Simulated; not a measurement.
System: AlN, space group F-43m (No. 216).

Input of the run:
```
crystal:
  lattice:
    - [0.0, 2.1888400046, 2.1888400046]
    - [2.1888400046, 0.0, 2.1888400046]
    - [2.1888400046, 2.1888400046, 0.0]
  atoms:
    - { symbol: Al, position: [0.0, 0.0, 0.0] }
    - { symbol: "N", position: [0.75, 0.75, 0.75] }
basis:
  ecutwfc: 420
kpoints:
  mp_grid: { grid: [10, 10, 10] }
hamiltonian:
  xc: pbesol
scf:
  occupations: { method: fixed }
output:
  eigenvalues: true
phonons:
  method: dfpt
  dielectric: true
  rigid_motions: translations
  eigenvectors: true
```

Launched with:
```bash
dft run input.yaml --threads 1 --pin off --max-ram 3072MiB --backend cpu --events-out ev --progress --plain --runs-dir out
```

Calculation: optical phonons of an insulator on the approach to the zone centre along x, y and z with the field of polar modes, imaginary frequencies are negative; plane waves with PAW datasets. Level: PBEsol, no spin polarisation.

- wave cutoff: 420 eV
- k mesh: 10×10×10
- occupations: fixed
- pressure: 0 GPa

Describe the result: the polar optical modes, transverse and longitudinal, approaching the zone centre along x.

The transverse (TO, twofold) lines lie at 648.5 and the longitudinal (LO) ones at 880.9 cm⁻¹, the same along x, y and z by the cubic symmetry.

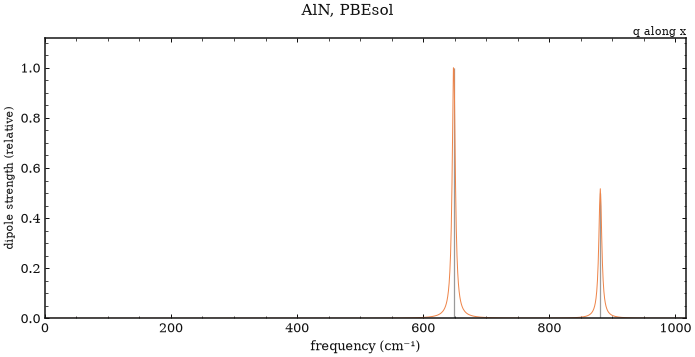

Lines are broadened by Lorentzians of 5.8 cm⁻¹ full width; the spectrum is scaled to its strongest line.

The PBEsol phonon run behind this needed 8.4 s of wall time on one thread of AMD EPYC 9R45 (Zen 5), with a peak memory of 0.51 GiB. The host was shared, so the time is rough. The program was a development build.
